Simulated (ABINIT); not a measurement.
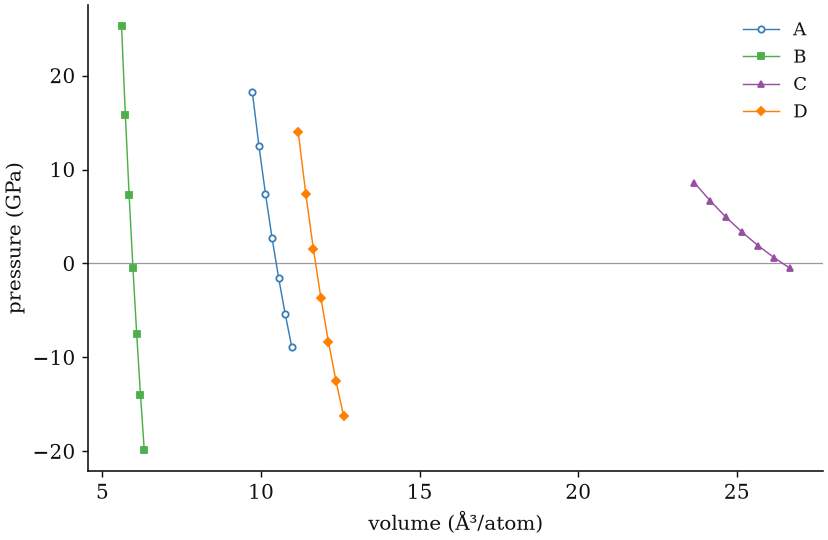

The plot gives the computed pressure against volume, with one curve for each compound, for BN, InP, RuN and SiC (all in space group F-43m (No. 216)). The labels are replaced by letters.

How it was computed, with ABINIT 10.8.3: plane-wave DFT, no spin polarisation; energies at scaled volumes of the given cell, shape and fractions fixed, counted from the fit's minimum, third-order Birch-Murnaghan fit. Level: PBE.

- occupations: Fermi–Dirac
- smearing width: 0.05 eV
- potentials: JTH PAW PBE v2.0

### Which letter stands for which compound?

A: SiC; B: BN; C: InP; D: RuN.

Keep in mind: pressures at fixed basis lie under the slope of the energies.

Run times: 4 timed runs behind this (PBE equation of state) took 43 s to 2.9 min of wall time each, on one thread of Arm Neoverse V1 or Intel Xeon Platinum 8488C (Sapphire Rapids). Shared hosts.
